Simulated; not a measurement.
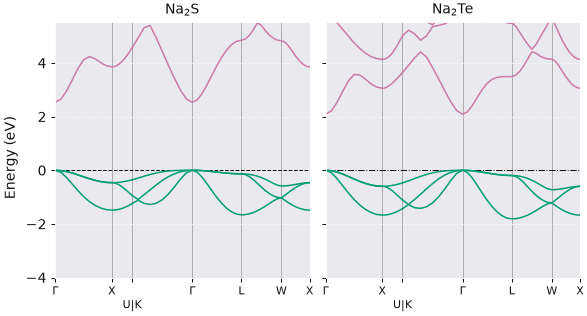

Band structures of two compounds with space group Fm-3m and 3 atoms in the cell that differ in one element, each in its own cell. Zero is the valence-band top, or the Fermi level for a metal. Level of theory: DFT, PBE, plane waves, PAW, no spin polarisation.

What does putting Te in place of S do to the gap?

Gaps along the path: Na$_{2}$S 2.53 eV (direct), at 23.0 Å³ per atom; Na$_{2}$Te 2.09 eV (direct), at 32.1 Å³ per atom. Going from S to the heavier Te narrows the gap by 0.45 eV.

Spin-orbit coupling is left out, which matters for Te.

Run times: of two timed runs behind this (PBE band structure), the shorter took 1.7 s of wall time and the longer 2.3 s, on 2 threads of Intel Xeon Platinum 8488C (Sapphire Rapids), where recorded. Some shared hosts; development build.
